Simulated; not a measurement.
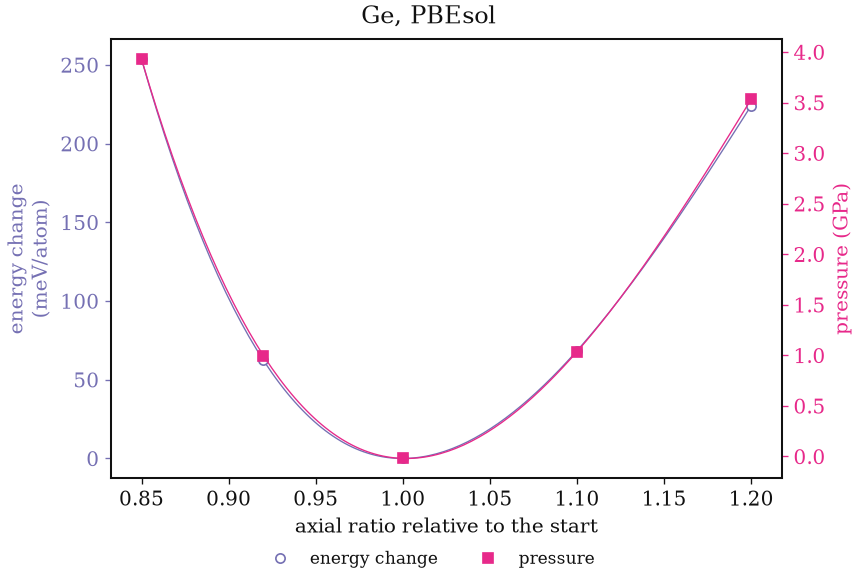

Energy change and pressure against relative axial ratio for Ge, space group P6_3/mmc (No. 194).

The energy change is 254 meV/atom at relative axial ratio 0.85 and 224 meV/atom at 1.20; the lowest computed point is at relative axial ratio 1.00 (0 meV/atom), and no other minimum shows. The pressure goes from 3.930 GPa at relative axial ratio 0.85 to 3.534 GPa at 1.20, not monotonically, with a low of −0.019 GPa at 1.00.

Computed with an electronic-structure code: deformation of a crystal at fixed volume, lengths along the axis scaled against those across it, fractional coordinates fixed, by plane-wave density functional theory with PAW datasets, free energies less that of the undisturbed cell, pressure positive in compression; scalar-relativistic. Level: PBEsol, no spin polarisation.

wave cutoff 420 eV; k mesh 18×18×8; occupations Gaussian; smearing width 0.15 eV; k shift (0, 0, 0) (mesh steps); start relaxed; path axial; axis direction (0, 0, 1) (Cartesian unit vector).

The given structure:
```
CELL_PARAMETERS angstrom
3.99697 0.00000 0.00000
-1.99848 3.46148 0.00000
0.00000 0.00000 6.59637
ATOMIC_POSITIONS crystal
Ge 0.66667 0.33333 0.06291
Ge 0.33333 0.66667 0.56291
Ge 0.66667 0.33333 0.43709
Ge 0.33333 0.66667 0.93709
```

Keep in mind: the atomic fractions, and in a volume scan the shape, are frozen while scaling, which makes layered, chain and framework solids too stiff.

Timing: 5 of the runs behind this (PBEsol single point; inputs of 4 atoms) took 16 to 24 s of wall time each (median 17 s), on one thread of Intel Xeon Platinum 8488C (Sapphire Rapids). Launch command: `dft run input.yaml --threads 1 --pin off --max-ram 2560MiB --backend cpu --events-out ev --progress --plain --runs-dir out`. The hosts were shared, and the program was a development build.
